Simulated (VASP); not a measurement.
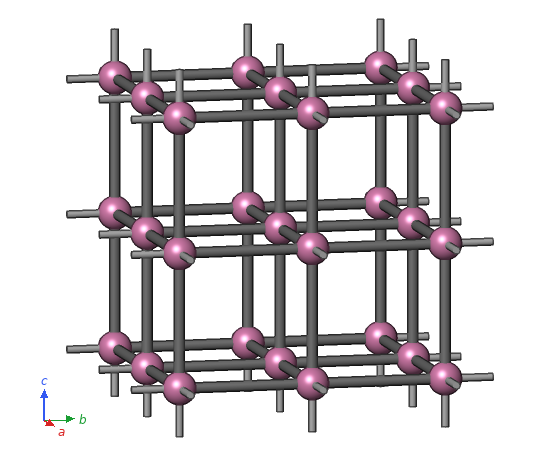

A cut-out of a periodic net derived from a crystal structure. Nodes are coloured by topological kind. Short stubs are edges that leave the cut-out.

Classify the net: periodicity, connectivity, name.

Answer. A uninodal 6-connected, three-periodic net. It is the pcu net, known from NaCl, ReO3 and the B-X framework of perovskite.

Give point symbol and coordination sequence.

Answer. 4¹²·6³, sequence 6, 18, 38, 66, 102.

Where the net comes from. System YAs (space group Fm-3m, No. 225); source of the atomic positions: an entry of the Crystallography Open Database, as set up for an electronic-structure calculation. Bonds are taken as As–Y below 3.3 Å; no other contact counts. Atoms with one bond or none are removed and atoms with two bonds are replaced by edges, until no such atom is left. Y and As are 6-connected nodes.

Cost: the PBE single point behind this (2 atoms in its input) took 19 s of wall time on one MPI rank of Intel Xeon Platinum 8488C (Sapphire Rapids). The command was `mpirun -np 1 vasp_std > vasp.out`. The host was shared, so the time is rough.
